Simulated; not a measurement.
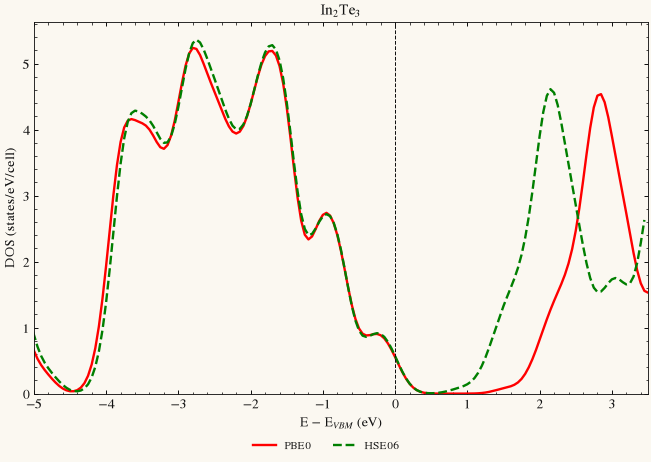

Total densities of states of In₂Te₃, space group Imm2 (No. 44), 5 atoms in the cell, by two methods on the same cell. The curves are built from the levels of the k mesh with Gaussians 0.4 eV wide, which also blur the band edges. Each is counted from its own valence-band top.

> What changes from one method to the other?

PBE0 gives a gap of 1.54 eV and HSE06 gives a gap of 0.92 eV.

Settings. PBE0: DFT, PBE0, plane waves, PAW, no spin polarisation, 4×4×4 k mesh, 420 eV cutoff. HSE06: DFT, HSE06, plane waves, PAW, no spin polarisation, 4×4×4 k mesh, 420 eV cutoff.

Spin-orbit coupling is left out, which matters for Te.

Of two timed runs behind this (inputs of 5 atoms), the shorter needed 4.2 min of wall time and the longer 4.6 min, on 4 threads of Arm Neoverse V1. The hosts were shared, so the times are rough. The program was a development build.
